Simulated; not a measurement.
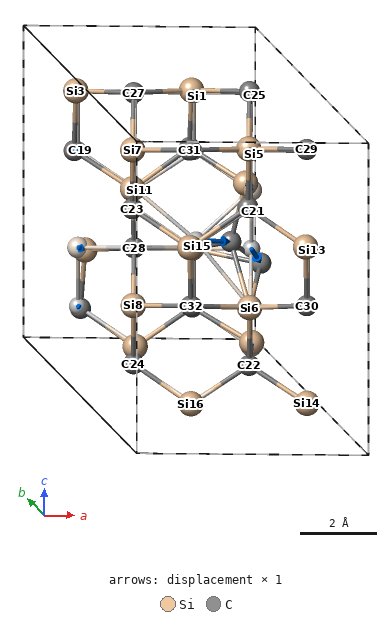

This is a relaxation of a defect cell of composition Si$_{16}$C$_{17}$. The starting structure is drawn faded, the final one solid; blue arrows show the displacements, at their true length.

The picture is a ball-and-stick view of the cell of the calculation (origin shifted), seen from a free direction.

Case: C interstitial, charge +0, atoms relaxed.

Method: DFT PBE, scalar-relativistic, plane waves, PAW.

Input file:
```yaml
crystal:
  lattice:
    - [3.0919365181, -5.3553911431, 0.0]
    - [-6.1838730361, 0.0, 0.0]
    - [0.0, 0.0, -10.1485845747]
  atoms:
    - { symbol: Si, position: [0.1666666667, 0.3333333333, 0.2502091465] }
    - { symbol: Si, position: [0.1666666667, 0.3333333333, 0.7502091465] }
    - { symbol: Si, position: [0.6666666667, 0.3333333333, 0.2502091465] }
    - { symbol: Si, position: [0.6666666667, 0.3333333333, 0.7502091465] }
    - { symbol: Si, position: [0.1666666667, 0.8333333333, 0.2502091465] }
    - { symbol: Si, position: [0.1666666667, 0.8333333333, 0.7502091465] }
    - { symbol: Si, position: [0.6666666667, 0.8333333333, 0.2502091465] }
    - { symbol: Si, position: [0.6666666667, 0.8333333333, 0.7502091465] }
    - { symbol: Si, position: [0.3333333333, 0.1666666667, 0.0002091465] }
    - { symbol: Si, position: [0.3333333333, 0.1666666667, 0.5002091465] }
    - { symbol: Si, position: [0.8333333333, 0.1666666667, 0.0002091465] }
    - { symbol: Si, position: [0.8333333333, 0.1666666667, 0.5002091465] }
    - { symbol: Si, position: [0.3333333333, 0.6666666667, 0.0002091465] }
    - { symbol: Si, position: [0.3333333333, 0.6666666667, 0.5002091465] }
    - { symbol: Si, position: [0.8333333333, 0.6666666667, 0.0002091465] }
    - { symbol: Si, position: [0.8333333333, 0.6666666667, 0.5002091465] }
    - { symbol: C, position: [0.1666666667, 0.3333333333, 0.0622908535] }
    - { symbol: C, position: [0.1666666667, 0.3333333333, 0.5622908535] }
    - { symbol: C, position: [0.6666666667, 0.3333333333, 0.0622908535] }
    - { symbol: C, position: [0.6666666667, 0.3333333333, 0.5622908535] }
    - { symbol: C, position: [0.1666666667, 0.8333333333, 0.0622908535] }
    - { symbol: C, position: [0.1666666667, 0.8333333333, 0.5622908535] }
    - { symbol: C, position: [0.6666666667, 0.8333333333, 0.0622908535] }
    - { symbol: C, position: [0.6666666667, 0.8333333333, 0.5622908535] }
    - { symbol: C, position: [0.3333333333, 0.1666666667, 0.3122908535] }
    - { symbol: C, position: [0.3333333333, 0.1666666667, 0.8122908535] }
    - { symbol: C, position: [0.8333333333, 0.1666666667, 0.3122908535] }
    - { symbol: C, position: [0.8333333333, 0.1666666667, 0.8122908535] }
    - { symbol: C, position: [0.3333333333, 0.6666666667, 0.3122908535] }
    - { symbol: C, position: [0.3333333333, 0.6666666667, 0.8122908535] }
    - { symbol: C, position: [0.8333333333, 0.6666666667, 0.3122908535] }
    - { symbol: C, position: [0.8333333333, 0.6666666667, 0.8122908535] }
    - { symbol: C, position: [0.0224053751, 0.0183047786, 0.8923833968] }
basis:
  ecutwfc: 420
  xc_grid: 2
kpoints:
  mp_grid: { grid: [2, 2, 2], shift: [0.0, 0.0, 0.0] }
hamiltonian:
  xc: pbe
scf:
  occupations: { method: gaussian, width: 0.02 }
output:
  forces: true
  stress: false
  eigenvalues: true
relax:
  adjacent_minimum: "off"
  f_tol: 0.02
  max_steps: 60
```

Command:
```bash
dft run input.yaml --threads 4 --pin off --max-ram 8192MiB --backend cpu --events-out ev --progress --plain --runs-dir out
```

### Which element moves most?

Carbon: up to 1.10 Å, against 0.33 Å for silicon.

### What did the optimiser do to the structure, and how much energy did it gain?

After 11 accepted moves (13 points after the start) the energy has fallen by 3.171 eV per cell of the calculation. The largest force component goes from 2.1 to 0.01 eV/Å. The line search rejected the trial steps at points 9, 11 of the run, counted from 0. C33 moves most: 1.10 Å roughly along [3 1 −1]. By element the largest moves are C 1.10 Å, Si 0.33 Å. The cell stays as it was. Among the contacts that change: Si11–C33 2.116 → 3.034 Å, Si9–C26 1.907 → 2.797 Å, Si15–C33 2.180 → 3.035 Å, Si8–C33 2.390 → 3.164 Å. New near contacts form: C26–C33 (1.85 → 1.36 Å). Near contacts open: Si11–C33 (2.12 → 3.03 Å), Si15–C33 (2.18 → 3.03 Å), Si9–C26 (1.91 → 2.80 Å). Bond angles that change, for instance: C19–Si9–C33 166.1° → 115.8°, Si6–C33–Si9 92.8° → 125.4°, Si2–C33–Si9 94.6° → 125.4°. Cost: 44 s on 4 threads of Intel(R) Xeon(R) Platinum 8488C (Sapphire Rapids), on a shared host, peak memory 1.2 GiB.

Limits of the set-up: the k-point mesh may be coarse for a cell with partly filled bands; the periodic images lie only 6.2 Å apart, so the values are limited by the cell's size.
